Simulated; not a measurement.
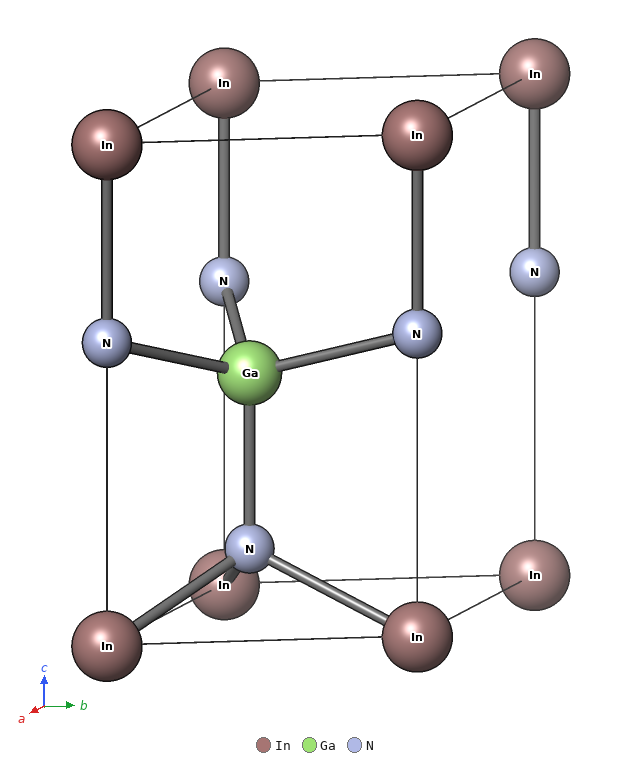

Shown here is a ball-and-stick view of the crystal, taken slightly off an axis. The conventional unit cell is outlined; an atom on or near a face, edge or corner is repeated at each equivalent position.

The cell is given by a = 3.396 Å, b = 3.396 Å, c = 5.560 Å, α = 90.00°, β = 90.00°, γ = 120.00°.

Bonding distances used: Ga–N up to 2.51 Å, In–N up to 2.72 Å (cut-off distances).

**Find the formula by counting the atoms in the cell.**

InGaN2. The cell holds 1 In, 1 Ga, 2 N, counting shared atoms by their share.

**Space group?**

P3m1 (No. 156), with In on 1a, Ga on 1c, N on 1c and N on 1a.

**What is Ga bonded to?**

Each Ga has four N in a tetrahedral arrangement at about 1.9 to 2.0 Å.

**How do the bonded atoms link up through the crystal?**

The bonds build a three-dimensional framework.

The cell started as a structure listed in the Materials Project. Earlier steps of the study may have refined or changed the cell and positions. It was run through an electronic-structure code as a DFT input.

At this level of theory the cell isn't at rest (stretched, at -6 GPa), so its distances can differ from those at equilibrium, the more so the softer the solid.

Run time: the HSE06 single point behind this (4 atoms in its input) took 4.5 min of wall time on 2 threads of Arm Neoverse V2, with a peak memory of 4.4 GiB. Command: `dft run input.yaml --threads 2 --pin off --max-ram 5120MiB --backend cpu --events-out ev --progress --plain --runs-dir out`. The host was shared with other jobs. The program was a development build.
